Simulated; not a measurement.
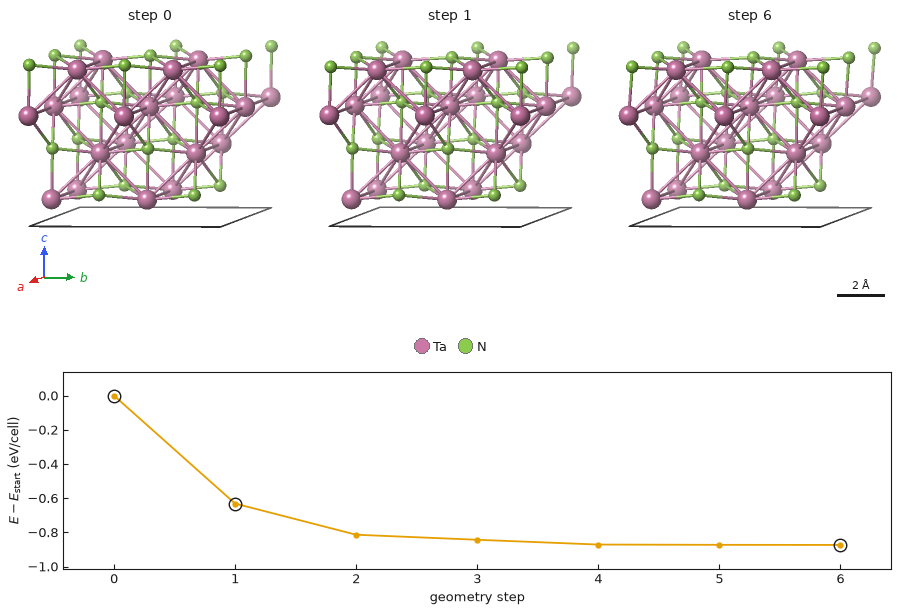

Frames of a constrained relaxation of a slab of composition TaN (cut from the P-6m2 phase), marked on the history of the run. The picture is a ball-and-stick view of the cell of the calculation, outlined in the plane, without the vacuum (origin shifted), seen slightly off an axis.

Case: clean slab, lower planes held. The slab is the (1 0 1) face of TaN. 16 atoms are held fixed.

These are results of DFT PBE, scalar-relativistic, plane waves, PAW, not measurements. Settings: plane-wave cutoff 420 eV; k-point mesh 4 × 3 × 1; occupations gaussian; smearing width 0.1 eV; no spin polarisation; dipole correction; atoms relaxed in a fixed cell; force threshold 0.03 eV/Å; at most 70 steps.

Q: Describe the path.

A: After 6 geometry steps the energy has fallen by 0.873 eV per cell of the calculation. Largest force component left free by the constraints: 1.5 eV/Å at the start, 0.0044 eV/Å at the end. The largest moves, 0.16 Å, are those of N atoms. By element the largest moves are N 0.16 Å, Ta 0.06 Å. The cell stays as it was. Among the contacts that change: N–Ta 2.236 → 2.423 Å, N–Ta 2.236 → 2.089 Å, N–Ta 2.236 → 2.153 Å, Ta–Ta 2.950 → 2.889 Å. Among the angles between lasting bonds that change: Ta–N–Ta 82.5° → 89.9°, Ta–N–Ta 82.5° → 85.8°, Ta–N–Ta 135.2° → 132.7°. Cost: 5.4 min on 4 threads of Arm Neoverse V2, on a shared host, peak memory 3.5 GiB. From step 0 to 1: N atoms move most (0.10 Å), energy −0.631 eV per cell of the calculation. From step 1 to 6: N atoms move most (0.07 Å), energy −0.242 eV per cell of the calculation.

```json
{"step": "0", "E − E(0), meV/atom": "0.00", "largest force component, eV/Å": "1.5260"}
{"step": "1", "E − E(0), meV/atom": "-19.73", "largest force component, eV/Å": "0.9351"}
{"step": "2", "E − E(0), meV/atom": "-25.43", "largest force component, eV/Å": "0.4609"}
{"step": "3", "E − E(0), meV/atom": "-26.35", "largest force component, eV/Å": "0.4376"}
{"step": "4", "E − E(0), meV/atom": "-27.23", "largest force component, eV/Å": "0.0805"}
{"step": "5", "E − E(0), meV/atom": "-27.28", "largest force component, eV/Å": "0.0525"}
{"step": "6", "E − E(0), meV/atom": "-27.30", "largest force component, eV/Å": "0.0044"}
```
